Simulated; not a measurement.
System NiBr₂ (space group R-3m, No. 166); source of the atomic positions: the input geometry of an electronic-structure calculation (not necessarily at equilibrium).

```yaml
crystal:
  lattice:
    - [3.71500, 0.00000, 0.00000]
    - [-1.85750, 3.21729, 0.00000]
    - [0.00000, 0.00000, 18.30000]
  atoms:
    - { symbol: Ni, position: [0.00000, 0.00000, 0.00000] }
    - { symbol: Br, position: [0.33333, 0.66667, 0.92167] }
    - { symbol: Br, position: [0.00000, 0.00000, 0.74500] }
    - { symbol: Ni, position: [0.66667, 0.33333, 0.33333] }
    - { symbol: Br, position: [0.00000, 0.00000, 0.25500] }
    - { symbol: Br, position: [0.66667, 0.33333, 0.07833] }
    - { symbol: Ni, position: [0.33333, 0.66667, 0.66667] }
    - { symbol: Br, position: [0.66667, 0.33333, 0.58833] }
    - { symbol: Br, position: [0.33333, 0.66667, 0.41167] }
```

Describe the stacking along c, with columns A (0, 0), B (1/3, 2/3), C (2/3, 1/3) of the hexagonal mesh.

Ni(A) – Br(C) – Br(A) – Ni(C) – Br(B) – Br(C) – Ni(B) – Br(A) – Br(B) (nine layers in 18.30 Å).

Br layers alone: CABCAB, the cubic close-packed type.

Ni: three octahedral sites, counted in one hexagonal cell. Three of the six gaps between Br layers are empty, 3.23 Å wide.

Polytype symbol 3R, the symbol of a layered MX2 polytype (number of slabs in the repeat and lattice).

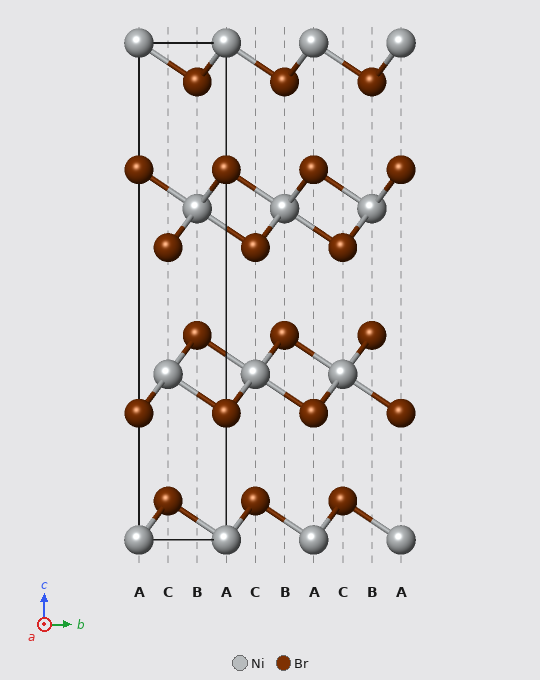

Projection along an edge of the hexagonal mesh, stacking direction c upwards. The dashed lines mark the three columns A (0, 0), B (1/3, 2/3) and C (2/3, 1/3). The sequence starts with the first layer at or above the cell's origin.

Run time: the run behind this (6 atoms in its input) took 15 s of wall time on 2 threads (processor not recorded). The program was a development build.
